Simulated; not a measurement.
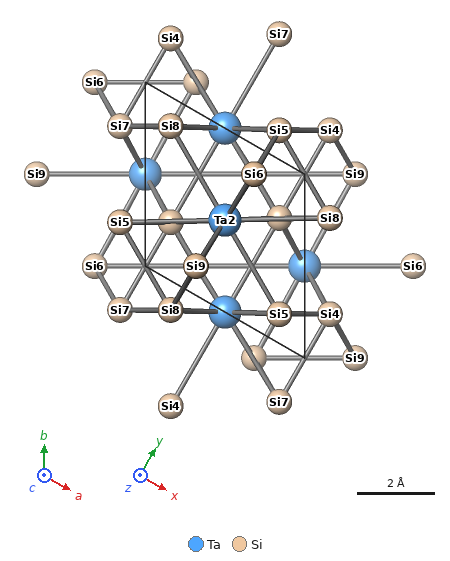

Crystalline TaSi$_{2}$ (P6_222): the cell is strained in shear in the xy plane, with the atoms kept at their fractional coordinates. x, y and z are the Cartesian axes of the input. The picture shows the reference cell. The picture is a ball-and-stick view of the cell of the calculation, seen along the c axis.

Computed with DFT PBE, scalar-relativistic, plane waves, PAW. Settings: plane-wave cutoff 420 eV; k-point mesh 9 × 9 × 6; occupations gaussian; smearing width 0.15 eV; no spin polarisation. Energies (free energies at the smearing named) are counted from the relaxed crystal.

```xyz
9
Lattice="4.8051 0.0000 0.0000 -2.4026 4.1613 0.0000 0.0000 0.0000 6.5989" Properties=species:S:1:pos:R:3 pbc="T T T"
Ta    2.4026    0.0000    3.2994
Ta    1.2013    2.0807    5.4991
Ta    3.6038    2.0807    1.0998
Si    0.0000    1.3226    3.2994
Si    3.6597    0.6613    5.4991
Si    1.2571    3.5000    1.0998
Si    2.4026    2.8387    3.2994
Si   -1.2571    3.5000    5.4991
Si    1.1454    0.6613    1.0998
```

Q: Give the energy at each point (the strain: −0.0600, −0.0450, −0.0300, −0.0150, 0.0000, 0.0075, 0.0150, 0.0225, 0.0300, 0.0375, 0.0450, 0.0525, 0.0600).

A:
```csv
engineering shear strain,energy change (meV/atom)
−0.0600,24.0
−0.0450,13.5
−0.0300,6.0
−0.0150,1.5
0.0000,0.0
0.0075,0.4
0.0150,1.5
0.0225,3.4
0.0300,6.0
0.0375,9.4
0.0450,13.5
0.0525,18.3
0.0600,24.0
```

Points that are alike by symmetry were computed once.

The lowest computed point lies at the strain 0.00 (0.0 meV/atom). At the ends of the scan the energy is 24.0 meV/atom (−0.06) and 24.0 meV/atom (0.06). The curvature at zero strain, (1/V) d²E/dε², is about 150 GPa; it is C₆₆ with clamped ions. The distortion takes the space group from P6_222 to P2. At the strain −0.06 the cell of the drawing goes a 4.805 → 4.807 Å, b 4.805 → 4.930 Å, γ 120.0° → 122.6°.

Timing: 9 of the runs behind this (PBE single point; inputs of 9 atoms) took 23 to 39 s of wall time each (median 25 s), on 2 threads of Intel Xeon at 2.5 GHz (Skylake/Cascade Lake), where recorded. Launch command of the longest: `dft run input.yaml --threads 2 --pin off --max-ram 5120MiB --backend cpu --events-out ev --progress --plain --runs-dir out`. Some hosts were shared with other jobs. The program was a development build.
